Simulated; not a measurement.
Hf$_{8}$NiS$_{18}$ (cell charge +1, with a compensating background) (cell with a defect)

The calculation's input:

```
crystal:
  lattice:
    - [-5.4087942841, -3.1227688359, 5.7703877395]
    - [5.4087942841, -3.1227688359, 5.7703877395]
    - [0.0, 6.2455376718, 5.7703877395]
  atoms:
    - { symbol: Ni, position: [0.331853719, 0.3337306864, 0.3342819404], spin: 3.0 }
    - { symbol: Hf, position: [0.331556079, 0.0023151796, 0.6656016492] }
    - { symbol: Hf, position: [1.0000461663, 0.6652295703, 0.3341966183] }
    - { symbol: Hf, position: [0.6631658249, 0.0021412471, 0.3342412298] }
    - { symbol: Hf, position: [0.9998027134, 0.3337137563, 0.6657804757] }
    - { symbol: Hf, position: [0.3317138645, 0.6654128442, 0.0025269232] }
    - { symbol: Hf, position: [0.9987483935, 0.0008305397, 0.0012666791] }
    - { symbol: Hf, position: [0.6643303695, 0.6665720967, 0.6670527344] }
    - { symbol: Hf, position: [0.6632252484, 0.3336874515, 0.0027910495] }
    - { symbol: S, position: [0.6921501669, 0.6940939164, 0.3601369763] }
    - { symbol: S, position: [0.6920072735, 0.359575496, 0.6946906749] }
    - { symbol: S, position: [0.3550028038, 0.0513693684, 0.3575123794] }
    - { symbol: S, position: [0.0495971647, 0.3570449549, 0.3576009318] }
    - { symbol: S, position: [0.3575032899, 0.6942332453, 0.6947522884] }
    - { symbol: S, position: [0.6925612561, 0.0274858828, 0.0280411818] }
    - { symbol: S, position: [0.3549922953, 0.3571182262, 0.0519994815] }
    - { symbol: S, position: [0.0253608352, 0.0274764764, 0.695121499] }
    - { symbol: S, position: [0.0254554961, 0.6945482347, 0.0280837569] }
    - { symbol: S, position: [0.614169352, 0.3103455434, 0.3108530089] }
    - { symbol: S, position: [0.6377648403, 0.972782772, 0.6405084306] }
    - { symbol: S, position: [0.3084057131, 0.6158771674, 0.310996302] }
    - { symbol: S, position: [0.9711215525, 0.9731665859, 0.308264861] }
    - { symbol: S, position: [0.3081742054, 0.3105023277, 0.6165117245] }
    - { symbol: S, position: [0.6378460577, 0.639936331, 0.9732399306] }
    - { symbol: S, position: [0.305628733, 0.9732503062, 0.973710714] }
    - { symbol: S, position: [0.9705285573, 0.6399001043, 0.6404464746] }
    - { symbol: S, position: [0.971147292, 0.3077691065, 0.9737218833] }
  host:
    lattice:
      - [3.6058628561, 0.0, 0.0]
      - [-1.802931428, 3.1227688359, 0.0]
      - [0.0, 0.0, 5.7703877395]
    atoms:
      - { symbol: Hf, position: [0.0, 0.0, 0.0] }
      - { symbol: S, position: [0.6666666667, 0.3333333333, 0.7476059871] }
      - { symbol: S, position: [0.3333333333, 0.6666666667, 0.2523940129] }
total_charge: 1
basis:
  ecutwfc: 420
  xc_grid: 2
kpoints:
  mp_grid: { grid: [2, 2, 2], shift: [0.5, 0.5, 0.5] }
hamiltonian:
  xc: pbe
  dispersion: d3bj
scf:
  occupations: { method: gaussian, width: 0.01 }
output:
  forces: true
  stress: false
  eigenvalues: true
  populations: true
  charged_corrections:
    defect_position: [0.33333333, 0.33333333, 0.33333333]
    epsilon: [[42.1484, 0.0, 0.0], [0.0, 42.1484, 0.0], [0.0, 0.0, 6.4742]]
  write_density: true
  write_potential: true
  elf: true
  volumetric_format: npy
magnetization:
  spin_polarized: true
relax:
  adjacent_minimum: "off"
  f_tol: 0.025
  max_steps: 45
```

Command:

```sh
dft run input.yaml --threads 4 --pin off --max-ram 10240MiB --backend cpu --events-out ev --progress --plain --runs-dir out
```

The fields are those of the run's last geometry, not of the input's.

Spin-polarised.

These are results of an electronic-structure code, DFT PBE+D3(BJ), scalar-relativistic, plane waves, PAW, not measurements.

Core electrons are frozen (PAW), and the valence fields are smoothed inside the atomic spheres.

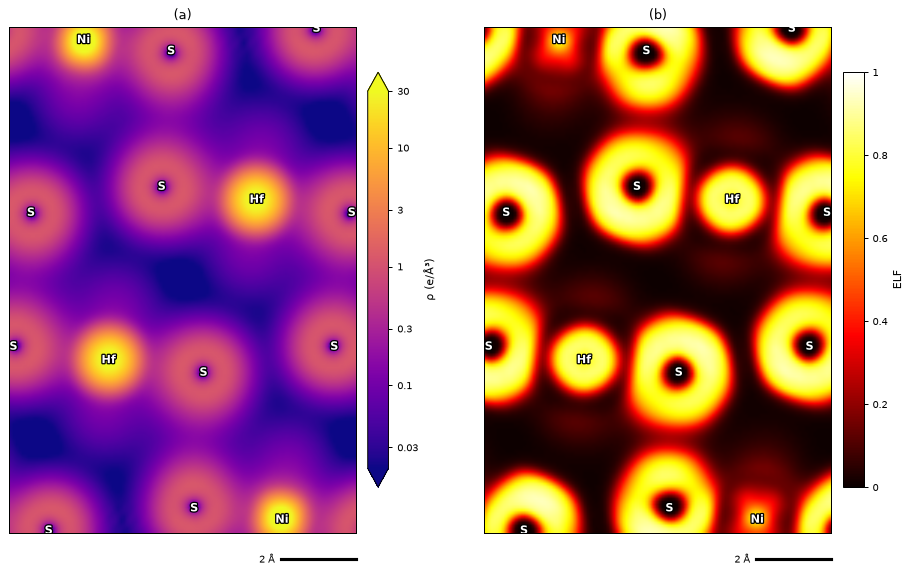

Figure 1. (a) valence pseudo-density; (b) ELF on the (11̄0) plane of the calculation cell.

### What do the fields say about this system?

The plane passes through Ni, Hf and S nuclei. Ni–S (2.34 Å): ρ is about 0.5 e/Å³ halfway; the ELF peaks at about 0.85 in the valence shell of S, 0.9 Å from its nucleus, and is about 0.55 at the midpoint. Hf–S (2.54 Å): ρ at the midpoint is about 0.46 e/Å³; the ELF peaks at about 0.85 in the valence shell of S, 0.9 Å from its nucleus, and is about 0.40 at the midpoint. Between the atoms the lowest density in this plane is 0.01 e/Å³. The features right at Ni and Hf lie inside the PAW spheres, where the map follows smoothed inner orbitals and isn't to be read closely.

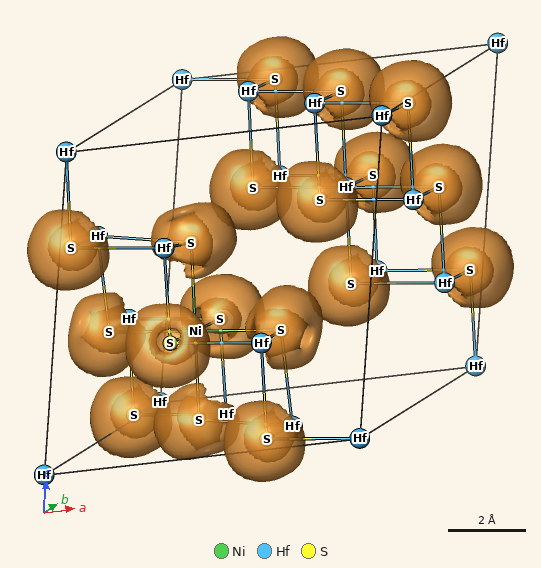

Figure 2. Isosurface of the electron localisation function at 0.8 (orange), seen slightly off an axis. Only the valence region is drawn (cores and ρ < 0.01 e/Å³ removed). Sticks mark near contacts.

### Describe the localisation domains.

At this value the surface marks out 18 regions wrapped around S (the valence shell of each), counted in one cell of 27 atoms. Regions shared between cells count once.

### Does the calculation give a band gap?

It has no gap at the Fermi level in this calculation.

Cost: the PBE+D3(BJ) relaxation behind this (27 atoms in its input) took 2.6 min (wall time) on 4 threads of Arm Neoverse V2, with a peak memory of 2.7 GiB. The machine was shared with other jobs. The program was a development build.
